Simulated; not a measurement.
Start from this file.

```
Nb N Cl C H
1.0
     6.25301    0.00000    0.00000
    -3.12650    5.41526    0.00000
     0.00000    0.00000   26.80715
Nb N Cl C H
12 12 3 1 1
Direct
  0.16667 0.33333 0.27099
  0.16667 0.83333 0.27099
  0.66667 0.33333 0.27099
  0.66667 0.83333 0.27099
  0.50000 0.50000 0.36621
  0.50000 0.00000 0.36621
  0.00000 0.50000 0.36621
  0.00000 0.00000 0.36621
  0.80472 0.65007 0.46886
  0.80423 0.15469 0.46855
  0.31990 0.66030 0.45322
  0.30301 0.15168 0.47294
  0.33333 0.16667 0.31860
  0.33333 0.66667 0.31860
  0.83333 0.16667 0.31860
  0.83333 0.66667 0.31860
  0.66303 0.33180 0.41326
  0.68040 0.83984 0.41272
  0.15801 0.31264 0.41256
  0.15778 0.84546 0.41257
  0.98355 0.49185 0.49668
  0.97960 0.99009 0.50205
  0.48469 0.48704 0.49986
  0.48470 0.99809 0.49989
  0.04682 0.53297 0.62777
  0.06542 0.72094 0.72901
  0.70892 0.20543 0.70481
  0.00783 0.45965 0.69222
  0.14329 0.40664 0.70297
```

### Say what kind of structure these coordinates give.

Formula: Nb12HCN12Cl3. In the cell are 12 Nb, 1 H, 1 C, 12 N, 3 Cl, which makes 1 formula unit.

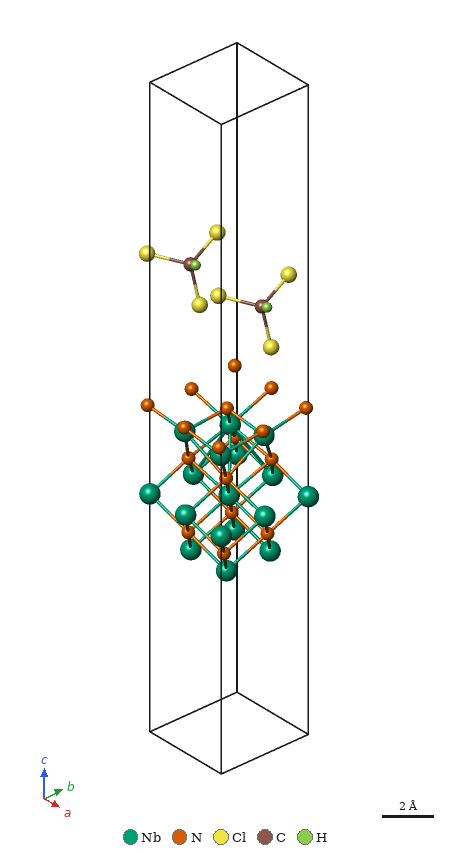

Ball-and-stick representation of a periodic structure, projected slightly off an axis. The simulation cell is drawn as a box. Finite groups of bonded atoms are drawn whole.

Provenance: a structure based on an entry of the Crystallography Open Database, from which, or from its relaxed cell, a slab was cut and an adsorbate added. The atoms were relaxed in a fixed cell with the program, DFT PBE, scalar-relativistic, plane waves, PAW, but for twelve held in place.

Some atoms or directions were held in place while the rest relaxed, and force components of up to 1.5 eV/Å remain.

Cost: the PBE relaxation behind this (29 atoms in its input) took 11 min of wall time on 4 threads of Intel Xeon Platinum 8375C (Ice Lake), with a peak memory of 3.3 GiB. Command: `dft run input.yaml --threads 4 --pin off --max-ram 10240MiB --backend cpu --events-out ev --progress --plain --runs-dir out`. The host was shared with other jobs. The program was a development build.
